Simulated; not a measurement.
Consider LaI.

Input file:

```
crystal:
  lattice:
    - [3.9292016309, -1.0e-10, 0.0]
    - [-1.9646008154, 3.402788429, 0.0]
    - [0.0, 0.0, 9.7120008381]
  atoms:
    - { symbol: La, position: [0.0, 0.0, 0.0] }
    - { symbol: La, position: [0.0, 0.0, 0.5] }
    - { symbol: I, position: [0.3333333333, 0.6666666667, 0.25] }
    - { symbol: I, position: [0.6666666667, 0.3333333333, 0.75] }
basis:
  ecutwfc: 420
  ecutrho_ratio: 4
kpoints:
  mp_grid: { grid: [8, 8, 4] }
  band_path:
    path:
      - [[0.0, 0.0, 0.0], [0.5, 0.0, 0.0], [0.33333333, 0.33333333, 0.0], [0.0, 0.0, 0.0], [0.0, 0.0, 0.5], [0.5, 0.0, 0.5], [0.33333333, 0.33333333, 0.5], [0.0, 0.0, 0.5]]
      - [[0.5, 0.0, 0.5], [0.5, 0.0, 0.0]]
      - [[0.33333333, 0.33333333, 0.5], [0.33333333, 0.33333333, 0.0]]
    npoints: 10
hamiltonian:
  xc: pbesol
scf:
  occupations: { method: gaussian, width: 0.05 }
output:
  forces: true
  stress: true
  eigenvalues: true
  populations: true
  hubbard: { sites: [{ species: La, l: f }] }
  eigenstates:
    nscf_kmesh: { grid: [12, 12, 6] }
    de_dk: true
    e_range: [-2.5, 2.5]
  write_density: true
  write_potential: true
  elf: true
  volumetric_format: npy
magnetization:
  noncollinear: true
  spin_orbit: true
```

Launched as:

```sh
dft run input.yaml --threads 8 --pin off --max-ram 15360MiB --backend cpu --events-out ev --progress --plain --runs-dir out
```

Below, planes, directions and counts refer to the conventional cell (a = 3.93 Å, b = 3.93 Å, c = 9.71 Å, α = 90.00°, β = 90.00°, γ = 120.00°).

Space group P6₃/mmc; started from the LaI prototype.

Theory: DFT PBEsol, spin-orbit coupling, plane waves, PAW.

Predict the valence pseudo-density and electron localisation function between the atoms.

Answer. La–I (3.32 Å): the density is about 0.16 e/Å³ at the midpoint; the ELF is about 0.15 at the midpoint: no localised pair shows between them.

Does the calculation make it a metal, or give it a gap?

Answer. It has no gap at the Fermi level at this level of theory.

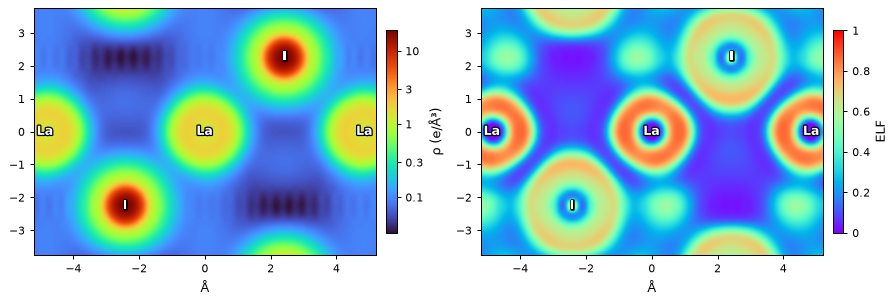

Computed valence pseudo-density and electron localisation function on the (110) plane of the conventional cell, in this order. 

In a PAW calculation such maps are meaningful between the atoms, not at the nuclei.

The PBEsol single point with spin-orbit coupling behind this (4 atoms in its input) took 32 s of wall time on 8 threads of Intel Xeon 6975P-C (Granite Rapids), with a peak memory of 2 GiB. The host was shared, so the time is rough. The program was a development build.
